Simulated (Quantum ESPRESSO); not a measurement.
**A series of single points on TiP**

System: TiP (P6₃/mmc, 4 atoms in the cell).
Method: Kohn-Sham DFT of a periodic cell, PBE, SSSP 1.3 efficiency PBE, no spin polarisation (Quantum ESPRESSO 7.5).

The 7 runs differ only in the geometry, by an even scaling of the cell at fixed fractional positions. The structure derives from a Materials Project entry.

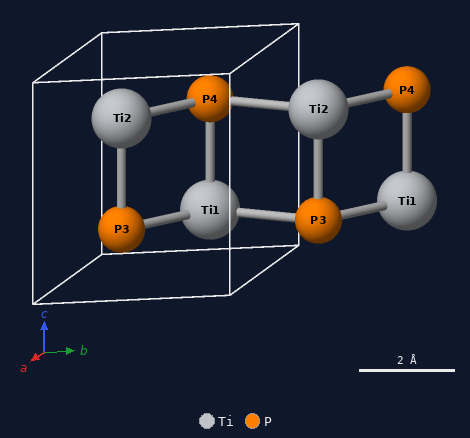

Figure 1. The structure of run 4 (ball-and-stick view of the cell of the calculation, repeated 1 × 2 × 1, seen slightly off an axis; atoms are numbered from 1 in the order of the input). An atom can appear more than once, as a periodic image.

## The input of run 4
```
&CONTROL
  calculation = 'scf'
  prefix = 'pwscf'
  outdir = './tmp'
  pseudo_dir = './pseudo'
  tprnfor = .true.
  tstress = .true.
  disk_io = 'low'
/
&SYSTEM
  ibrav = 0
  nat = 4
  ntyp = 2
  ecutwfc = 55
  ecutrho = 440
  nbnd = 25
  occupations = 'smearing'
  smearing = 'fd'
  degauss = 0.00367493
/
&ELECTRONS
  conv_thr = 8d-10
  electron_maxstep = 120
  mixing_beta = 0.5
/
ATOMIC_SPECIES
Ti    47.8670 ti_pbe_v1.4.uspp.F.UPF
P     30.9738 P.pbe-n-rrkjus_psl.1.0.0.UPF
CELL_PARAMETERS angstrom
   4.2339101657    0.0000000000    0.0000000000
  -2.1169550828    3.6666737608    0.0000000000
   0.0000000000    0.0000000000    4.8709240000
ATOMIC_POSITIONS crystal
Ti     0.3333333333    0.6666666667    0.2500000000
Ti     0.6666666667    0.3333333333    0.7500000000
P      0.6666666667    0.3333333333    0.2500000000
P      0.3333333333    0.6666666667    0.7500000000
K_POINTS automatic
7 7 6 0 0 0
```

## File pp_density.in of run 4
```
&INPUTPP
  prefix = 'pwscf'
  outdir = './tmp'
  filplot = 'density.dat'
  plot_num = 0
/
&PLOT
  nfile = 1
  filepp(1) = 'density.dat'
  iflag = 3
  output_format = 6
  fileout = 'density.cube'
/
```

## File pp_potential.in of run 4
```
&INPUTPP
  prefix = 'pwscf'
  outdir = './tmp'
  filplot = 'potential.dat'
  plot_num = 11
/
&PLOT
  nfile = 1
  filepp(1) = 'potential.dat'
  iflag = 3
  output_format = 6
  fileout = 'potential.cube'
/
```

Command:
```bash
OMP_NUM_THREADS=1 pw.x -in pw.in > pw.out
OMP_NUM_THREADS=1 pp.x -in pp_density.in > pp_density.out
OMP_NUM_THREADS=1 pp.x -in pp_potential.in > pp_potential.out
```

Lattice vectors (Å) and fractional positions of run 4:
```
   4.233910    0.000000    0.000000
  -2.116955    3.666674    0.000000
   0.000000    0.000000    4.870924
Ti  0.333333  0.666667  0.250000
Ti  0.666667  0.333333  0.750000
P   0.666667  0.333333  0.250000
P   0.333333  0.666667  0.750000
```

Run 3 has the same physical settings and fractional positions; its lattice vectors (Å) are:
```
   4.205494    0.000000    0.000000
  -2.102747    3.642064    0.000000
   0.000000    0.000000    4.838232
```

## Results, with one run withheld

```tsv
run	volume per atom (Å³)	free energy per atom, from the lowest run given (meV)	pressure (GPa)
1	17.770	25.34	7.45
2	18.148	11.00	4.75
3	18.526	?	?
4	18.905	0.00	0.07
5	19.283	2.23	−1.94
6	19.661	8.97	−3.75
7	20.039	19.78	−5.40
```

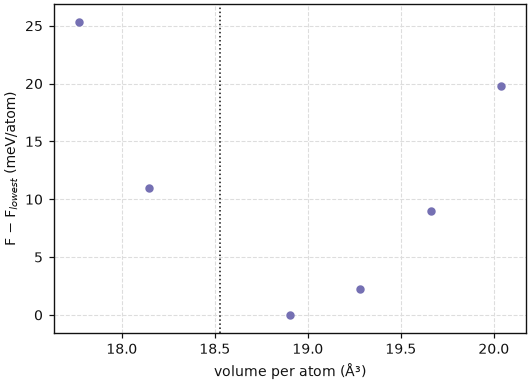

Figure 2. Free energy per atom of the runs given; the dotted line marks run 3.

Estimate the energy of run 3 from the others.

A cubic polynomial in V^(−2/3) (the Birch–Murnaghan form), fitted to the 6 runs given, misses them by under 0.01 meV per atom. With x = V^(−2/3) − 0.14074 Å⁻², it reads F = 0.0023661 − 153.01 x + 7.0346e+05 x² + 31355 x³ (meV per atom). At run 3 it gives 2.75 meV per atom, and the run itself gives 2.75. The slope of the fit gives a pressure −dF/dV of 2.29 GPa there, and the run prints 2.29 GPa. The fit has its minimum at 18.918 Å³ per atom, where V d²F/dV² gives 105 GPa. Cell shape and fractional positions are held, so this is the stiffness under even scaling; the relaxed bulk modulus wasn't computed.

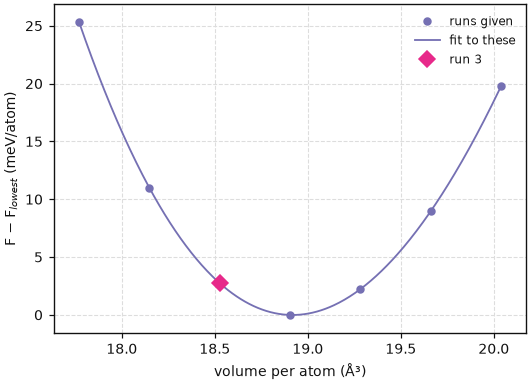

Figure 3. The fit and the withheld run.

## Some lines of the output (run 3)
```
[...]
     total energy              =    -266.52241363 Ry
     total energy              =    -266.66804469 Ry
     total energy              =    -266.85867552 Ry
     total energy              =    -266.86458250 Ry
     total energy              =    -266.86456306 Ry
     total energy              =    -266.86465630 Ry
     total energy              =    -266.86468688 Ry
     total energy              =    -266.86468830 Ry
     total energy              =    -266.86468835 Ry
     the Fermi energy is     9.9915 ev
!    total energy              =    -266.86468835 Ry
     The total energy is F=E-TS. E is the sum of the following terms:
     Computing stress (Cartesian axis) and pressure
          total   stress  (Ry/bohr**3)                   (kbar)     P=       22.90
```

Notes on the run: negative rho.

Cost: 7 timed runs behind this (PBE single point; inputs of 4 atoms) took 38 to 47 s of wall time each (median 42 s), on one thread of Intel Xeon 6975P-C (Granite Rapids). The hosts were shared with other jobs.
